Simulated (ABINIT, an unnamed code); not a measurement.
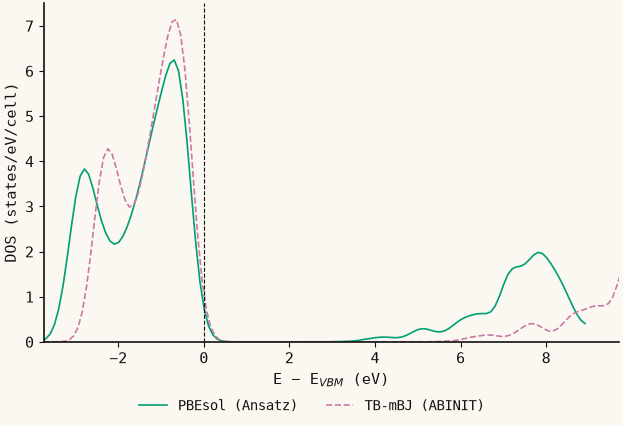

Total densities of states of wurtzite MgO, space group P6_3mc, 4 atoms in the cell (a = 3.308 Å, c = 4.983 Å (hexagonal axes)), by two methods on the same cell. The DOS curves are built from the levels of the k mesh with Gaussians 0.55 eV wide, which also blur the band edges; ripples of that width can come from the mesh. Each is counted from its own valence-band top.

Q: What changes from one method to the other?

A: PBEsol (unnamed code) gives a gap of 3.34 eV and TB-mBJ (ABINIT) gives a gap of 5.70 eV.

Settings. PBEsol (unnamed code): unnamed-code PAW, no spin polarisation, no spin-orbit coupling, 9×9×6 k mesh, 420 eV cutoff, Fermi-Dirac smearing of 0.05 eV (unnamed code). TB-mBJ (ABINIT): JTH PAW LDA v2.0, no spin polarisation, no spin-orbit coupling, 8×8×5 k mesh, 762 eV cutoff, Fermi-Dirac smearing of 0.05 eV (ABINIT 10.8.3 (patched build)).

Gaps are the smallest over all k points computed. The two runs differ in program as well. The PAW data sets were made with another functional. The usual form of MgO is rocksalt. LDA, GGA and most meta-GGA functionals understate gaps. TB-mBJ (ABINIT): the constant c of TB-mBJ comes from the pseudo density here, which moves gaps by up to 0.3 eV between sets of potentials.

Wall-clock times with 4 atoms in the input: PBEsol band structure in the unnamed code, 7 s on one thread of Intel Xeon at 2.3 GHz. The hosts were shared, and the unnamed code was a development build.
